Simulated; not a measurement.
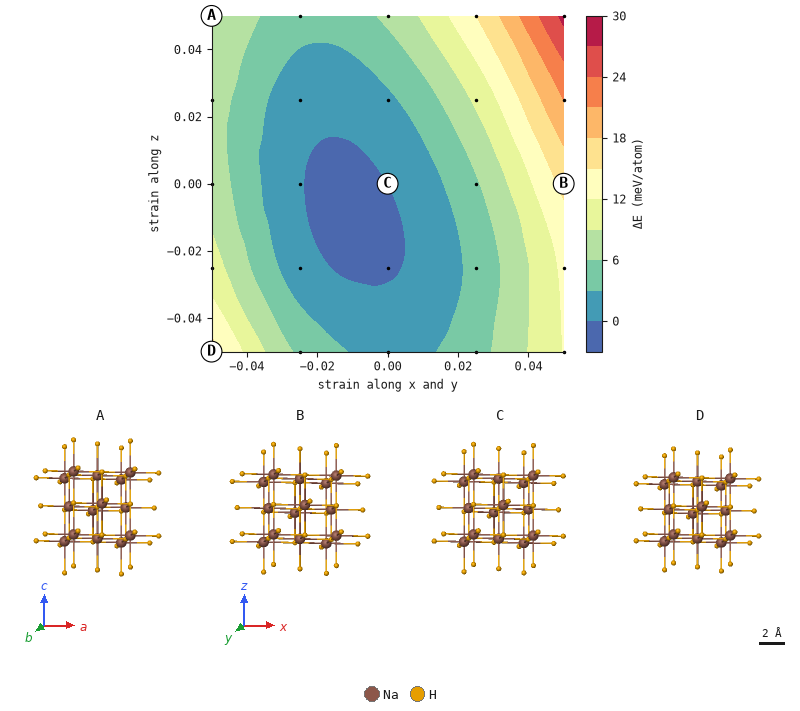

Solid NaH (Fm-3m): the cell is strained equally along x and y and separately along z, with the atoms kept at their fractional coordinates. x, y and z are the Cartesian axes of the input. The map is interpolated between the computed points (dots). The lettered frames are marked on it. The picture is a ball-and-stick view of the conventional cell (4 times the calculation's cell), seen along the b axis, with a slight tilt. Lengths and directions refer to the drawn axes.

These are results of DFT PBE, scalar-relativistic, plane waves, PAW, not measurements. Set-up: plane-wave cutoff 420 eV; k-point mesh 8 × 8 × 8; occupations gaussian; smearing width 0.05 eV; no spin polarisation. Energies (free energies at the smearing named) are counted from the cell as listed in its source, which wasn't relaxed.

Q: What does the map show?

A: In pairs of (strain along x and y; strain along z): the lowest computed point lies at (0.000, −0.025) (−0.3 meV/atom), the highest at (0.050, 0.050) (27.8 meV/atom). The valley is tilted: raising the in-plane strain is made harder by raising the strain along z (cross term 0.42 of the geometric mean of the two curvatures). Over the ranges scanned the energy rises more along the first axis, the in-plane strain. The pressure runs from −3.0 GPa at (0.050, 0.050) to 3.6 GPa at (−0.050, −0.050). The frames lie at A (−0.050, 0.050): 9.1 meV/atom, B (0.050, 0.000): 15.8 meV/atom, C (0.000, 0.000): 0.0 meV/atom, D (−0.050, −0.050): 16.0 meV/atom.

Cost: 25 of the runs behind this (PBE single point; inputs of 2 atoms) needed 0.33 to 0.69 s of wall time each (median 0.51 s), on one thread (processor not recorded). The program was a development build.
